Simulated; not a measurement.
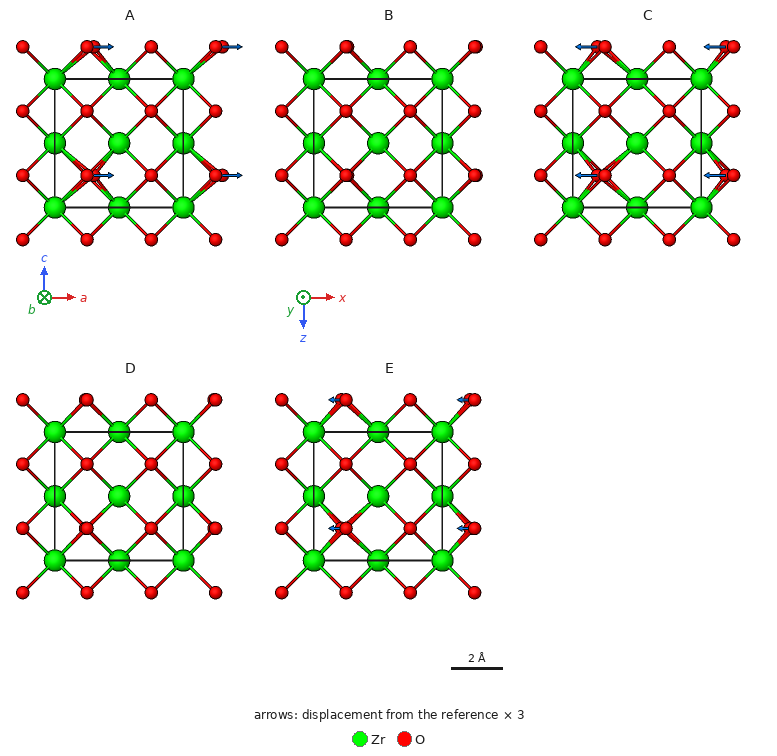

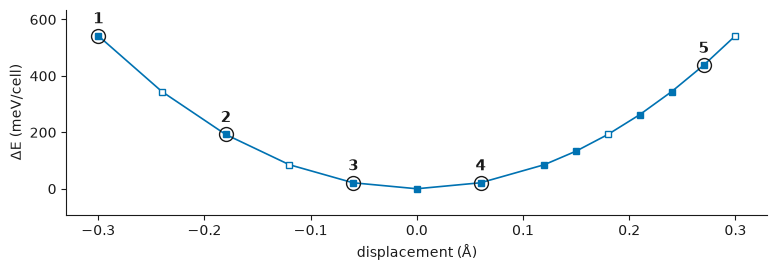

Crystalline ZrO2 (Fm-3m): an O atom (one in each cell of 12 atoms) is moved along Cartesian [1 0 0], all else fixed. The frames are shuffled; the numbered points of the plot belong to them. Hollow markers are points alike by symmetry, not computed again. A ball-and-stick model of the cell of the calculation, seen along the b axis. Blue arrows: displacements from the reference.

Method: DFT PBE, scalar-relativistic, plane waves, PAW. Set-up: plane-wave cutoff 420 eV; k-point mesh 6 × 6 × 6; occupations gaussian; smearing width 0.05 eV; no spin polarisation. Energies (free energies at the smearing named) are counted from the cell as listed in its source, which wasn't relaxed.

Match the frames to the points.

Point 1 is frame C (the displacement −0.30 Å, 542 meV/cell); 2 is frame E (the displacement −0.18 Å, 193 meV/cell); 3 is frame D (the displacement −0.06 Å, 21 meV/cell); 4 is frame B (the displacement 0.06 Å, 21 meV/cell); 5 is frame A (the displacement 0.27 Å, 438 meV/cell). Of the computed points the lowest is at the displacement 0.00 Å, 0 meV/cell. The curvature at zero is about 12 eV/Å². The well is symmetric. At the highest point the shortest interatomic distance is 2.04 Å, against 2.19 Å in the reference. The distortion takes the space group from Fm-3m to Cmm2.

Time and hardware: 10 of the runs behind this (PBE single point; inputs of 12 atoms) took 2.6 to 26 s of wall time each (median 15 s), on 1 to 2 threads of AMD EPYC 9R45 (Zen 5) or Arm Neoverse V2. Launch command of the longest: `dft run input.yaml --threads 2 --pin off --max-ram 5120MiB --backend cpu --events-out ev --progress --plain --runs-dir out`. The hosts were shared, so the times are rough. The program was a development build.
